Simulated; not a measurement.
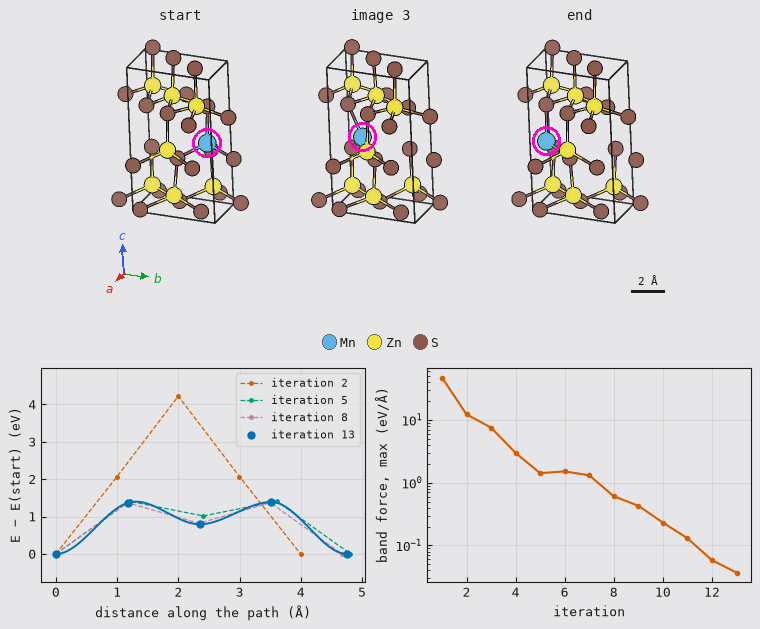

NEB run on a defect cell of composition MnZn7S9 (17 atoms in the cell). Images are numbered from 0 (start) to 4 (end). The plot follows the band through its iterations. Style: ball-and-stick. Shown: the reduced simulation cell (origin moved), slightly off an axis. The moving atom is ringed, with any periodic copies. Lengths and directions refer to the drawn axes. Bonds to atoms that aren't drawn are left out.

Level of theory: DFT PBE, scalar-relativistic, plane waves, PAW.

Input
```yaml
crystal:
  lattice:
    - [0.0, -6.6618213655, 0.0]
    - [5.769306538, -3.3309106827, 0.0]
    - [0.0, -2.2206071218, 9.4492875734]
  atoms:
    - { symbol: Mn, position: [0.6679389659, 0.6663581546, 0.9995735335], spin: 2.94 }
    - { symbol: Zn, position: [0.3307282254, 0.3332872502, 1.0099854078] }
    - { symbol: Zn, position: [0.4489427957, 0.6640131288, 0.6689414266] }
    - { symbol: Zn, position: [0.1087108889, 0.3373591951, 0.6651882939] }
    - { symbol: Zn, position: [0.7761458167, 0.9959585804, 0.6661674159] }
    - { symbol: Zn, position: [0.2074733006, 0.6822286083, 0.3313139995] }
    - { symbol: Zn, position: [0.8917928637, 0.3161306791, 0.3313609077] }
    - { symbol: Zn, position: [0.5685886232, 1.0028862392, 0.3316251201] }
    - { symbol: S, position: [0.5847372839, 0.6675896379, 0.2452669975] }
    - { symbol: S, position: [0.2472752071, 0.3344818868, 0.2559101266] }
    - { symbol: S, position: [0.9190764751, -0.0001380802, 0.2398596801] }
    - { symbol: S, position: [0.1420671418, 0.6683943561, 0.584555212] }
    - { symbol: S, position: [0.8058629918, 0.3292336886, 0.5845314252] }
    - { symbol: S, position: [0.4679749971, 0.9998928046, 0.5844666022] }
    - { symbol: S, position: [0.3986586844, 0.6443796732, 0.9183644101] }
    - { symbol: S, position: [0.0125898641, 0.3743074983, 0.9155723652] }
    - { symbol: S, position: [0.6714237807, -0.016363301, 0.9173533583] }
basis:
  ecutwfc: 420
  xc_grid: 2
kpoints:
  mp_grid: { grid: [2, 2, 2], shift: [0.0, 0.0, 0.0] }
hamiltonian:
  xc: pbe
scf:
  occupations: { method: gaussian, width: 0.02 }
output:
  forces: true
magnetization:
  spin_polarized: true
neb:
  images: 3
  f_tol: 0.05
  max_iterations: 70
  order_check: false
  final_atoms:
    - { symbol: Mn, position: [1.0009632985, 0.0003116475, 0.9995726787] }
    - { symbol: Zn, position: [0.3306823996, 0.3333811562, 1.0099850917] }
    - { symbol: Zn, position: [0.4387690415, 0.6707099436, 0.6661707321] }
    - { symbol: Zn, position: [0.112736135, 0.3293093706, 0.6651857375] }
    - { symbol: Zn, position: [0.7796204823, 1.0026554232, 0.6689419687] }
    - { symbol: Zn, position: [0.2381416184, 0.6637774685, 0.331626162] }
    - { symbol: Zn, position: [0.8745898782, 0.3505334263, 0.3313608112] }
    - { symbol: Zn, position: [0.5563701279, 0.9844349754, 0.3313134604] }
    - { symbol: S, position: [0.5856049218, 0.6668026722, 0.2398587578] }
    - { symbol: S, position: [0.2484241074, 0.3321809067, 0.2559093163] }
    - { symbol: S, position: [0.9189963971, -0.0009282245, 0.2452660343] }
    - { symbol: S, position: [0.1345333804, 0.6667761181, 0.5844675473] }
    - { symbol: S, position: [0.8017622542, 0.3374329432, 0.5845313749] }
    - { symbol: S, position: [0.4771273363, 0.9982734129, 0.5845548981] }
    - { symbol: S, position: [0.3217319959, 0.6830314456, 0.9173566506] }
    - { symbol: S, position: [0.0535663474, 0.292358503, 0.9155706324] }
    - { symbol: S, position: [0.7097015173, 0.0222921447, 0.918364428] }
```

Command:
```bash
dft run input.yaml --threads 4 --pin off --max-ram 10240MiB --backend cpu --events-out ev --progress --plain --runs-dir out
```

Judge this run.

The run is converged, with reservations. The band converged in 13 iterations. The largest component of the band force went from 47 to 0.037 eV/Å. The climbing image converged on the top of the path. Its curvatures weren't checked. The first iteration put the highest image at 15.17 eV. The barrier is about 1.39 eV in both directions, with image 3 at the top; the ends have the same energy. The profile has 2 maxima (images 1, 3) with a dip at image 2 (+0.79 eV), so the process runs in steps.

Limits of the set-up: the k-point mesh may be coarse for a cell with partly filled bands; the periodic images lie only 6.7 Å apart, so the values are limited by the cell's size.

Cost: the PBE path search behind this (17 atoms in its input) needed 14 min of wall time on 4 threads of Intel Xeon at 2.7 GHz, with a peak memory of 2.6 GiB. The host was shared, so the time is rough. The program was a development build.
